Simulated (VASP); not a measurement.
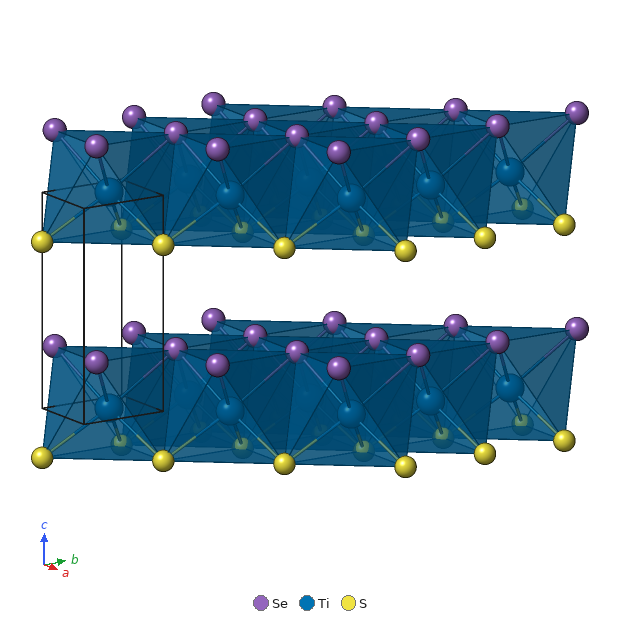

Polyhedra are drawn about Ti (bonds: S–Ti below 2.7 Å and Se–Ti below 2.9 Å); other atoms are plain spheres.

TiSeS (space group P3m1, No. 156): a cell listed in the Materials Project, as set up for an electronic-structure calculation.

**What figure surrounds each Ti atom, and what does it share with the other drawn polyhedra?**

Ti: TiSe3S3 octahedron, sharing edges with six neighbours.

**How do these polyhedra hang together as a whole?**

They form layers of edge-sharing octahedra parallel to (001).

**How far apart are the centres of linked polyhedra?**

Centre to centre across a shared edge: 3.49 Å.

The PBEsol single point behind this (3 atoms in its input) took 45 s of wall time on one MPI rank of Intel Xeon Platinum 8488C (Sapphire Rapids). The host was shared with other jobs, which can slow a run.
